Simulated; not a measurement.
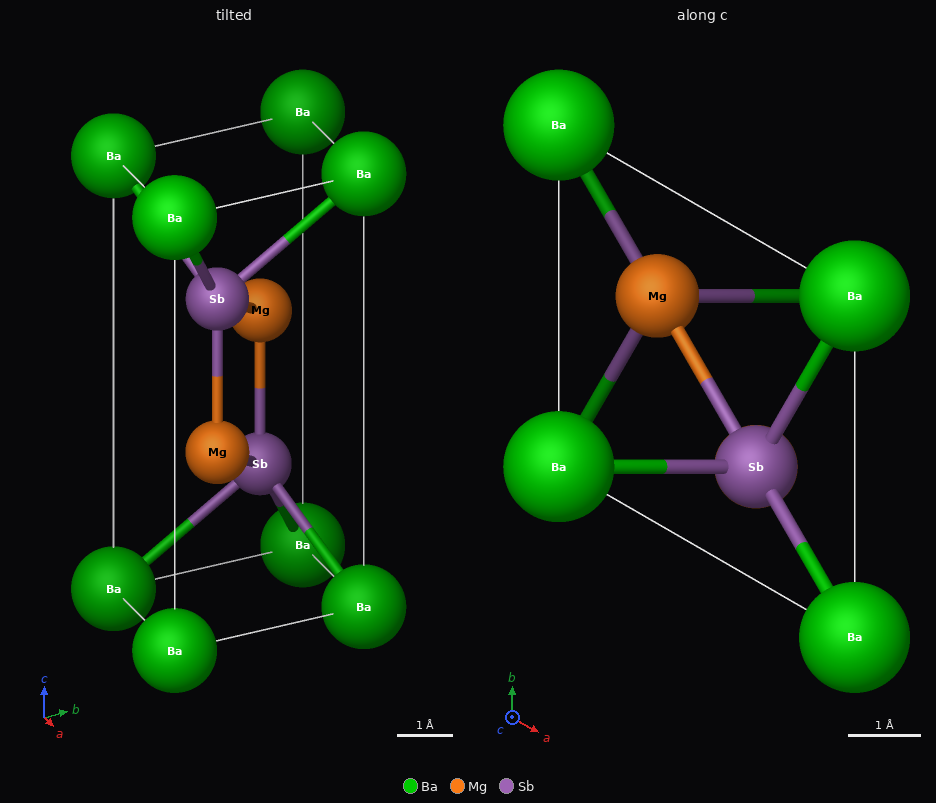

Structure drawing (ball-and-stick), viewed slightly off an axis and along the c axis. The wireframe shows the conventional unit cell.

BaMg₂Sb₂, CaAl₂Si₂ type, space group P-3m1 (No. 164), a = 4.790 Å, b = 4.790 Å, c = 8.191 Å, α = 90.00°, β = 90.00°, γ = 120.00°. Origin of the cell: a structure based on an entry of the Crystallography Open Database. Earlier steps of the study, as a rule a relaxation of our own, may have changed the cell and positions, so they can lie some per cent off the listed ones. It was run through an electronic-structure code as a DFT input.

This one geometry was computed with an electronic-structure code (DFT, plane waves, PAW) at three levels of theory: r2SCAN, PBE and HSE06. It was relaxed beforehand with r2SCAN.

How does the band gap change with the level of theory?

Answer. PBE: a gap of 0.88 eV, indirect; r2SCAN: a gap of 1.20 eV, indirect; HSE06: a gap of 1.37 eV, indirect.

Collect the results in a table.

Answer.
| level | cutoff (eV) | k-mesh of the run's cell | gap (eV) | pressure (GPa) |
| --- | --- | --- | --- | --- |
| r2SCAN | 500 | 6×6×4 | 1.20 | 0.0 |
| PBE | 420 | 6×6×4 | 0.88 | 0.4 |
| HSE06 | 420 | 6×6×2 | 1.37 | -0.2 |

Gaps are taken on the k-mesh, the band path or extra points of each run.

Wall times with 5 atoms in the input: PBE single point, 2.3 s; r2SCAN single point, 4.3 s; HSE06 single point, 90 s. They ran on 4 threads of Intel Xeon 6975P-C (Granite Rapids). Launch command: `dft run input.yaml --threads 4 --pin off --max-ram 4608MiB --backend cpu --events-out ev --progress --plain --runs-dir out`. This isn't a like-for-like benchmark. The hosts were shared, and the program was a development build.
